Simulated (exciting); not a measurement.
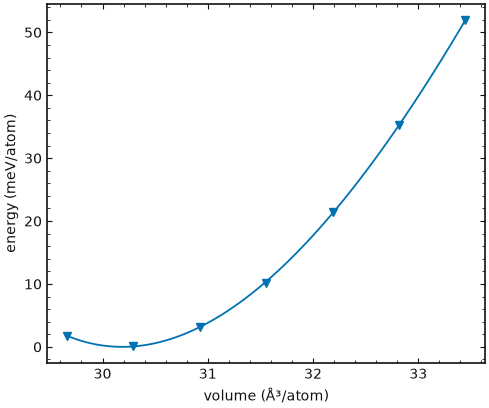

The figure shows the energy against volume.

Computed with exciting sodium: all-electron LAPW DFT, no spin polarisation; energies at scaled volumes of the given cell, shape and fractions fixed, counted from the fit's minimum, third-order Birch-Murnaghan fit. Level: PBE.

Q: For which of these solids was it computed?
A. Sb, Pm-3m (No. 221)
B. Bi, Im-3m (No. 229)
C. AlAs, F-43m (No. 216)

A: A, Sb: energy from 0.12 meV/atom to 51.95 meV/atom, V0 30.19 Å³/atom, B0 59.3 GPa. The others give: AlAs, energy from 0.08 meV/atom to 50.17 meV/atom, V0 23.49 Å³/atom, B0 68 GPa; Bi, energy from −0.02 meV/atom to 33.64 meV/atom, V0 31.61 Å³/atom, B0 53.6 GPa.

For Bi, limits of the calculation: spin-orbit coupling left out, heavy elements.

Timing: 21 of the runs behind this (PBE equation of state) needed 19 s to 2.9 min of wall time each (median 24 s), on one thread of Arm Neoverse V2 or Intel Xeon Platinum 8488C (Sapphire Rapids). The hosts were shared with other jobs, which can slow a run.
